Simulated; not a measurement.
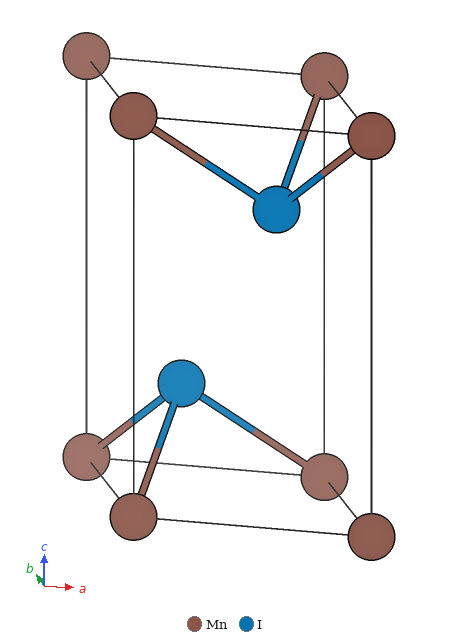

An orthographic ball-and-stick view of the structure, slightly off an axis. The lines enclose the conventional unit cell; boundary atoms appear with their images.

Cell parameters: a = 4.006 Å, b = 4.006 Å, c = 6.568 Å, α = 90.00°, β = 90.00°, γ = 120.00°.

Bond cut-offs: I–Mn up to 3.57 Å (cut-off distances).

Q: Determine the stoichiometry.

A: MnI₂. The cell holds 1 Mn, 2 I, counting shared atoms by their share.

Q: What space-group symmetry does the structure have?

A: P-3m1 (No. 164), with Mn on 1a and I on 2d.

Q: What is the name of this structure type?

A: Cadmium iodide (CdI₂, 1T) type.

Q: Describe the connectivity.

A: The contacts within bonding distance build MnI2 layers parallel to (001).

Provenance: a structure as deposited in the Crystallography Open Database. Earlier steps of the study may have refined or changed the cell and positions. It was set up as input for a calculation with the program.

Time and hardware: the LDA+rVV10 single point behind this (3 atoms in its input) lasted 0.06 s of wall time on one thread (processor not recorded). Command: `dft run input.yaml --threads 1 --pin off --max-ram 1331MiB --backend cpu --events-out ev --progress --plain --runs-dir out`. The program was a development build.
